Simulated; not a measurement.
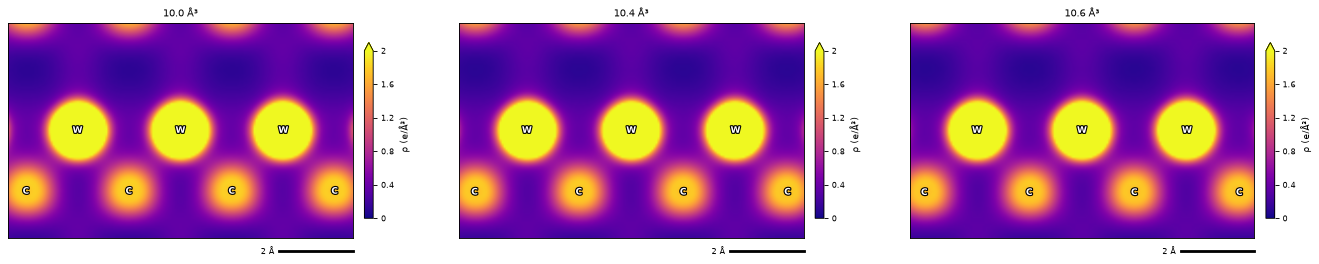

WC. The valence charge density (pseudo) of cells scaled evenly to different volumes (given per atom above each panel), on the (110) plane of each (indices in the axes of the cell below), at one length scale and on one colour scale.

The calculation used Kohn-Sham DFT of a periodic cell, B3LYP, built-in PAW.

The density is the valence pseudo-density of a PAW calculation; it isn't the true density close to the nuclei.

The largest cell:

```cif
data_structure
_symmetry_space_group_name_H-M 'P 1'
_symmetry_Int_Tables_number 1
_cell_length_a 2.9635
_cell_length_b 2.9635
_cell_length_c 2.8922
_cell_angle_alpha 90.000
_cell_angle_beta 90.000
_cell_angle_gamma 120.000
_cell_volume 22.00
loop_
_atom_site_label
_atom_site_type_symbol
_atom_site_fract_x
_atom_site_fract_y
_atom_site_fract_z
_atom_site_occupancy
W1 W 0.00000 0.00000 0.00000 1
C1 C 0.66667 0.33333 0.50000 1
```

| volume (Å³/atom) | W–C contact in the plane (Å) | ρ at its midpoint (e/Å³) | pressure (GPa) | 
| --- | --- | --- | --- |
| 9.96 | 2.167 | 0.707 | 27.7 | 
| 10.17 | 2.182 | ? | ? | 
| 10.38 | 2.197 | 0.667 | 8.7 | 
| 10.58 | 2.212 | 0.649 | 0.5 | 
| 11.00 | 2.240 | 0.615 | −13.4 | 

What values belong in the row with question marks?

Over the known rows ln ρ falls by 1.91 per Å of W–C distance (a least-squares line), which gives 0.687 e/Å³ at 2.182 Å; the calculation gives 0.687 e/Å³. For the pressure, a straight line in volume between the neighbouring rows gives 18.2 GPa; the calculation gives 17.7, lower because pressure rises ever faster on compression.

Cost: 5 timed runs behind this (B3LYP single point; inputs of 2 atoms) needed 7.5 to 11 s of wall time each (median 8.8 s), on 2 threads of Arm Neoverse V1. Launch command: `dft run input.yaml --threads 2 --pin off --max-ram 5632MiB --backend cpu --events-out ev --progress --plain --runs-dir out`. The hosts were shared, so the times are rough. The program was a development build.
